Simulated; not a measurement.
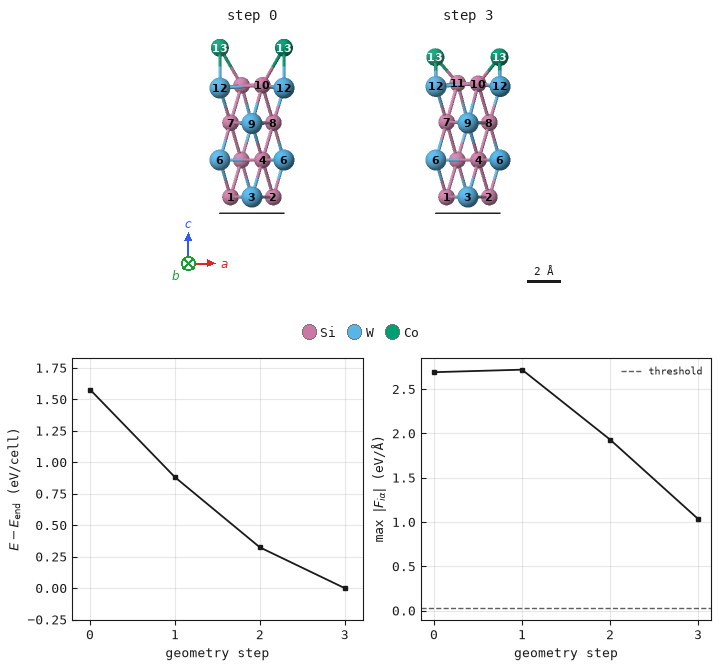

First and last geometry of a constrained relaxation of a slab of composition CoSi8W4 (cut from the I4/mmm phase), with the history of the run. The picture is a ball-and-stick view of the 1 × 2 repeat of the cell, outlined in the plane, without the vacuum, seen along the b axis.

Case: Co put at a hollow Si-Si-W site. The slab is the (1 1 0) face of Si2W with Co on it. 6 atoms are held fixed.

Level of theory: DFT PBEsol, scalar-relativistic, plane waves, PAW.

Input file:
```yaml
crystal:
  lattice:
    - [4.5290183145, 0.0, 0.0]
    - [-2.2645091572, 3.9078662647, 0.0]
    - [0.0, 0.0, 25.7935274717]
  atoms:
    - { symbol: Si, position: [0.1655010553, 0.3310021107, 0.3295400371] }
    - { symbol: Si, position: [0.8344989446, 0.6689978893, 0.3295400371] }
    - { symbol: W, position: [0.5, 0.0, 0.3295400371] }
    - { symbol: Si, position: [0.6655010554, 0.3310021107, 0.417333735] }
    - { symbol: Si, position: [0.3344989446, 0.6689978893, 0.417333735] }
    - { symbol: W, position: [0.0, 0.0, 0.417333735] }
    - { symbol: Si, position: [0.166012582, 0.332025164, 0.5057372093] }
    - { symbol: Si, position: [0.833987418, 0.667974836, 0.5057372093] }
    - { symbol: W, position: [0.5, 0.0, 0.5038736397] }
    - { symbol: Si, position: [0.6614333144, 0.3228666288, 0.594508978] }
    - { symbol: Si, position: [0.3385666856, 0.6771333712, 0.594508978] }
    - { symbol: W, position: [0.0, 0.0, 0.5880120839] }
    - { symbol: Co, position: [0.0, 0.3333333333, 0.6836786351], spin: 3.0 }
basis:
  ecutwfc: 420
kpoints:
  mp_grid: { grid: [7, 7, 1] }
hamiltonian:
  xc: pbesol
scf:
  occupations: { method: gaussian, width: 0.1 }
output:
  forces: true
  eigenvalues: true
  populations: true
  write_density: true
  write_potential: true
  elf: true
  volumetric_format: npy
magnetization:
  spin_polarized: true
relax:
  adjacent_minimum: "off"
  f_tol: 0.03
  max_steps: 70
  constraints: [{ sites: [0, 1, 2, 3, 4, 5] }]
efield:
  axis: 3
  dipole_correction: true
  ramp_width: 0.04
```

Launched with:
```bash
dft run input.yaml --threads 1 --pin off --max-ram 2560MiB --backend cpu --events-out ev --progress --plain --runs-dir out
```

### What do the curves and the structures tell?

The run was cut off at its time limit before the relaxation converged, so the last structure is only a point on the way. Co13 moves most: 0.58 Å along the normal (−c). By element the largest moves are Co 0.58 Å, Si 0.13 Å, W 0.10 Å. The lattice vectors keep their values. Some distances before and after: Si11–Co13 2.769 → 2.217 Å, Si10–Co13 2.752 → 2.205 Å, W12–Co13 2.891 → 2.367 Å, W9–Si11 2.657 → 2.759 Å. Among the angles between lasting bonds that change: Si10–Co13–Si11 57.5° → 74.2°, Si11–Co13–W12 55.8° → 70.1°. Over 3 geometry steps the energy falls by 1.578 eV per cell of the calculation. The largest force component left free by the constraints goes from 2.7 to 1 eV/Å. The program noted that the starting moments weren't kept.

```json
{"step": "0", "E − E(0), meV/atom": "0.00", "largest force component, eV/Å": "2.6917"}
{"step": "1", "E − E(0), meV/atom": "-53.56", "largest force component, eV/Å": "2.7201"}
{"step": "2", "E − E(0), meV/atom": "-96.44", "largest force component, eV/Å": "1.9316"}
{"step": "3", "E − E(0), meV/atom": "-121.40", "largest force component, eV/Å": "1.0360"}
```

Limits of the set-up: the periodic images lie only 4.5 Å apart, so the values are limited by the cell's size.

The PBEsol relaxation behind this (13 atoms in its input) was stopped at its time limit after 28 min of wall time on one thread of Arm Neoverse V2, with a peak memory of 1.4 GiB. The host was shared with other jobs. The program was a development build.
